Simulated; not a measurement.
Given this structure:

```yaml
crystal:
  lattice:
    - [3.92216, 0.00000, 0.00000]
    - [-1.96108, 3.39669, 0.00000]
    - [0.00000, 0.00000, 22.22588]
  atoms:
    - { symbol: Ga, position: [0.00000, 0.00000, 0.52165] }
    - { symbol: Ga, position: [0.66667, 0.33333, 0.81000] }
    - { symbol: Ga, position: [0.33333, 0.66667, 0.23331] }
    - { symbol: Ga, position: [0.00000, 0.00000, 0.09353] }
    - { symbol: Ga, position: [0.66667, 0.33333, 0.38187] }
    - { symbol: Ga, position: [0.33333, 0.66667, 0.67022] }
    - { symbol: P, position: [0.00000, 0.00000, 0.19953] }
    - { symbol: P, position: [0.66667, 0.33333, 0.48787] }
    - { symbol: P, position: [0.33333, 0.66667, 0.77621] }
    - { symbol: As, position: [0.00000, 0.00000, 0.63178] }
    - { symbol: As, position: [0.66667, 0.33333, 0.05509] }
    - { symbol: As, position: [0.33333, 0.66667, 0.34343] }
```

### What would you see if this were drawn?

The structure is one of Ga$_{2}$AsP. Space group: P3m1 (No. 156). Lattice: primitive hexagonal. With Z = 3, the cell contains 6 Ga, 3 As, 3 P. Around each P lie four Ga in a tetrahedral arrangement at 2.36 to 2.39 Å. As takes three kinds of site: 1a with four Ga in a tetrahedral arrangement at 2.42 to 2.45 Å; 1c with three Ga in a trigonal pyramidal arrangement at 2.42 Å; 1b with four Ga in a tetrahedral arrangement at 2.42 to 2.45 Å. Numbers of contacts at bonding distance: Ga 3 to 4 (mean 3.8). The contacts within bonding distance build Ga2AsP layers parallel to (001).

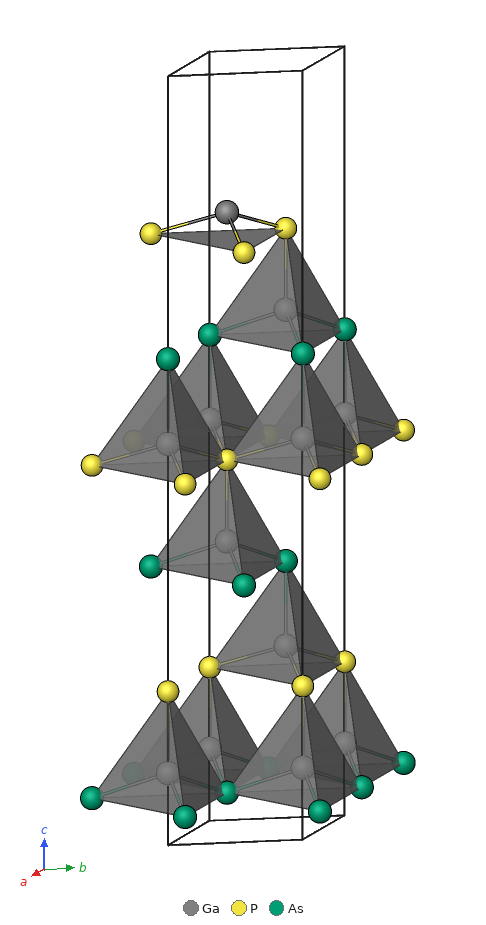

View slightly off an axis, drawn as a polyhedral model. The conventional unit cell is outlined; an atom on or near a face, edge or corner is repeated at each equivalent position. Some atoms of the next cells are drawn as well. Colours: gallium grey, arsenic teal, phosphorus yellow.

It goes back to a structure listed in the Materials Project. The crystal was then opened or pressed together across a cut. It was run through an electronic-structure code as a DFT input.

Run time: the PBEsol single point behind this (12 atoms in its input) needed 17 s on 2 threads of Intel Xeon 6975P-C (Granite Rapids), with a peak memory of 0.85 GiB. Launch command: `dft run input.yaml --threads 2 --pin off --max-ram 5120MiB --backend cpu --events-out ev --progress --plain --runs-dir out`. The host was shared, and the program was a development build.
